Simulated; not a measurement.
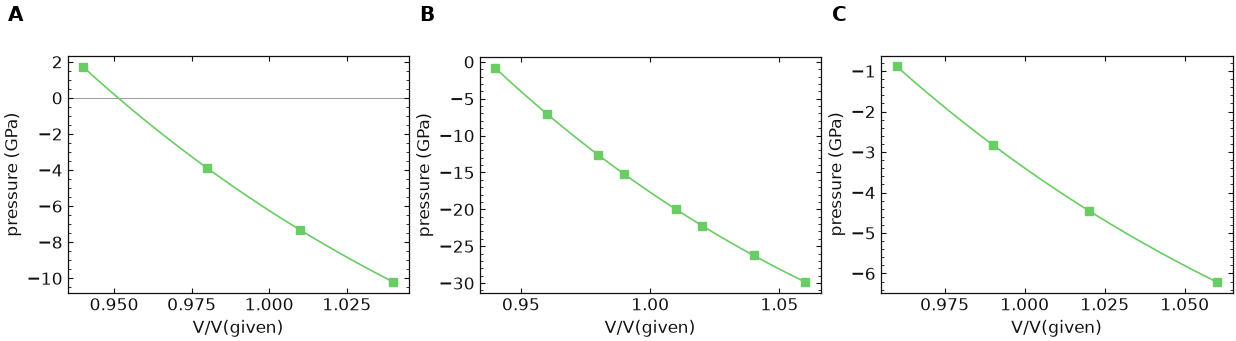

Each panel shows the pressure against V/V(given) for one of these solids: MgRh, Pm-3m (No. 221), 14.9 Å³/atom; W, Fm-3m (No. 225), 16.7 Å³/atom; ZnSe, F-43m (No. 216), 22.8 Å³/atom.

Method: periodic Kohn-Sham DFT of a crystal at fixed atoms, scaled to the stated factor times the given cell; pressure positive in compression, energy less spherical unpolarised free atoms. Level: LDA.

**Which panel belongs to which solid?**

A is MgRh (pressure from −10.2 GPa to 1.7 GPa); B is W (pressure from −29.9 GPa to −0.8 GPa); C is ZnSe (pressure from −6.210 GPa to −0.882 GPa).

For W, limits of the calculation: no spin-orbit coupling on heavy atoms; the volumes run don't bracket the minimum of the energy, so any equilibrium value is extrapolated.

For ZnSe, limits of the calculation: PAW files made with PBE; the volumes run don't bracket the minimum of the energy, so any equilibrium value is extrapolated.

Run times: 16 timed runs behind this took 2.1 to 6.3 s of wall time each (median 4.7 s), on one thread of Intel Xeon 6975P-C (Granite Rapids) or Intel Xeon Platinum 8488C (Sapphire Rapids). The hosts were shared, so the times are rough. The program was a development build.
